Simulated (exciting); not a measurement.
**A series of single points on Si**

System: Si (Fd-3m, 2 atoms in the cell).
Method: Kohn-Sham DFT of a periodic cell, PBE, all-electron LAPW+lo, shipped species files, no spin polarisation (exciting sodium).

The 7 runs differ only in the geometry, by an even scaling of the cell at fixed fractional positions. The structure derives from a Materials Project entry.

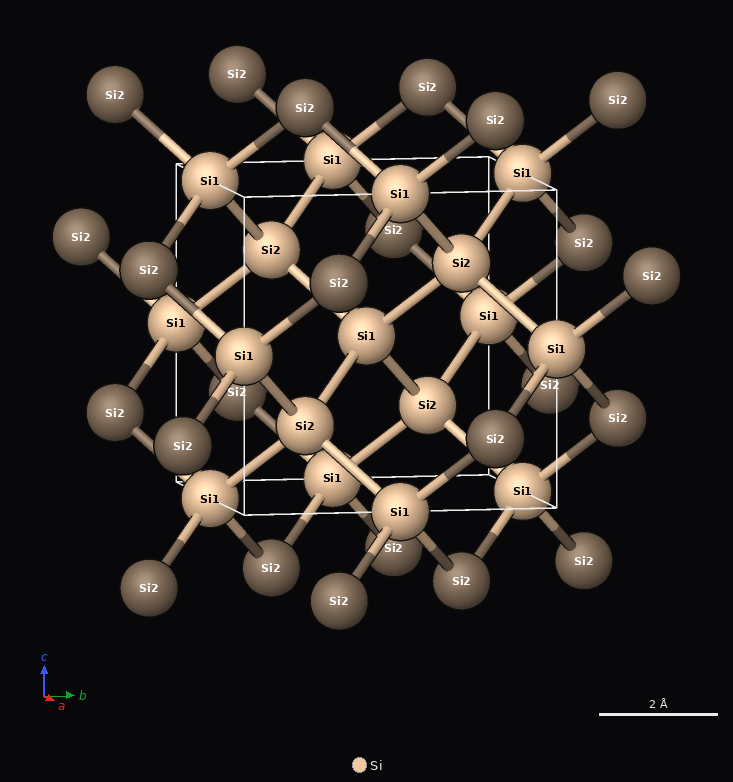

Figure 1. The structure of run 4 (ball-and-stick view of the cell 4 times as large as that of the calculation, set on its symmetry axes, seen slightly off an axis; neighbours outside the cell are drawn fainter; atoms are numbered from 1 in the order of the input).

**Input of run 4**
```
<input>
  <title>Si</title>
  <structure speciespath="./" tshift="false">
    <crystal scale="1">
      <basevect>0.000000000000 5.143553294473 5.143553294473</basevect>
      <basevect>5.143553294473 0.000000000000 5.143553294473</basevect>
      <basevect>5.143553294473 5.143553294473 0.000000000000</basevect>
    </crystal>
    <species speciesfile="Si.xml" rmt="2">
      <atom coord="0.500000000000 0.500000000000 0.500000000000"/>
      <atom coord="0.750000000000 0.750000000000 0.750000000000"/>
    </species>
  </structure>
  <groundstate do="fromscratch" ngridk="8 8 8" rgkmax="7.5" gmaxvr="14" lmaxapw="10" lmaxmat="10" lmaxvr="8" xctype="GGA_PBE" stype="Fermi Dirac" swidth="0.00183747" nempty="10" ValenceRelativity="iora*" epsengy="1e-05" epspot="1e-05" maxscl="60" tforce="true" outputlevel="normal"/>
</input>
```

Command:
```bash
OMP_NUM_THREADS=1 exciting_smp
```

Lattice vectors (Å) and fractional positions of run 4:
```
   0.000000    2.721851    2.721851
   2.721851    0.000000    2.721851
   2.721851    2.721851    0.000000
Si  0.500000  0.500000  0.500000
Si  0.750000  0.750000  0.750000
```

Run 5 has the same physical settings and fractional positions; its lattice vectors (Å) are:
```
   0.000000    2.739877    2.739877
   2.739877    0.000000    2.739877
   2.739877    2.739877    0.000000
```

**Results, with one run withheld**

```tsv
run	volume per atom (Å³)	free energy per atom, from the lowest run given (meV)	gap on the mesh (eV)
1	18.955	34.07	0.52
2	19.358	17.05	0.56
3	19.761	5.88	0.60
4	20.165	0.00	0.63
5	20.568	?	?
6	20.971	2.05	0.69
7	21.375	9.06	0.72
```

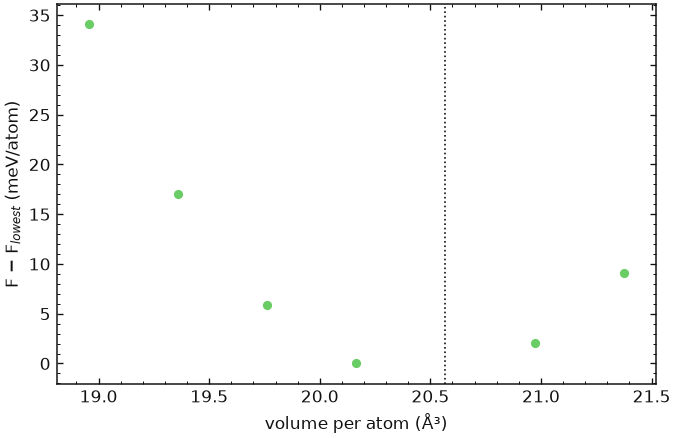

Figure 2. Free energy per atom of the runs given; the dotted line marks run 5.

What should run 5 give?

A cubic polynomial in V^(−2/3) (the Birch–Murnaghan form), fitted to the 6 runs given, misses them by at most 0.01 meV per atom. With x = V^(−2/3) − 0.13542 Å⁻², it reads F = 0.97611 + 2523.9 x + 7.1692e+05 x² + 9.928e+05 x³ (meV per atom). At run 5 it gives −1.11 meV per atom, and the run itself gives −1.11. The fit has its minimum at 20.466 Å³ per atom, where V d²F/dV² gives 88.5 GPa: the bulk modulus at this level, since symmetry fixes the shape and the positions. The gap on the mesh goes, without turning, from 0.52 eV in run 1 to 0.72 eV in run 7; run 5 has 0.66 eV. These are gaps of this functional on this mesh, which can miss the band edges; they aren't the measured gap.

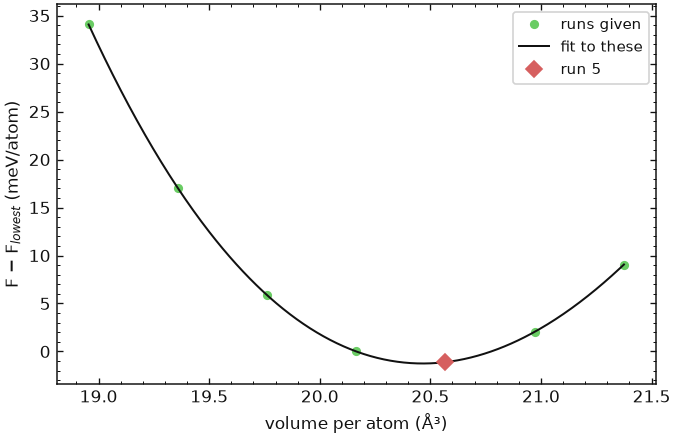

Figure 3. The fit and the withheld run.

**Some lines of the output (run 5)**
```
[...]
 Total energy                               :      -580.07162919
 Fermi energy                               :         0.20041425
 DOS at Fermi energy (states/Ha/cell)       :         0.02599983
 Absolute change in total energy   (target) :  0.405783E-03  ( 0.100000E-04)
 Total energy                               :      -580.07163230
 Fermi energy                               :         0.20041435
 DOS at Fermi energy (states/Ha/cell)       :         0.02600038
 Absolute change in total energy   (target) :  0.311194E-05  ( 0.100000E-04)
 Total energy                               :      -580.07163319
 Fermi energy                               :         0.20041436
 DOS at Fermi energy (states/Ha/cell)       :         0.02600031
 Absolute change in total energy   (target) :  0.894693E-06  ( 0.100000E-04)
 Total energy                               :      -580.07163313
 DOS at Fermi energy (states/Ha/cell)       :         0.02600032
```

Wall times with 2 atoms in the input: PBE equation of state (6 runs), 16 to 19 s each; PBE single point, 18 s. They ran on one thread of Intel Xeon Gold 6455B (Sapphire Rapids). This isn't a like-for-like benchmark. The hosts were shared with other jobs, which can slow a run.
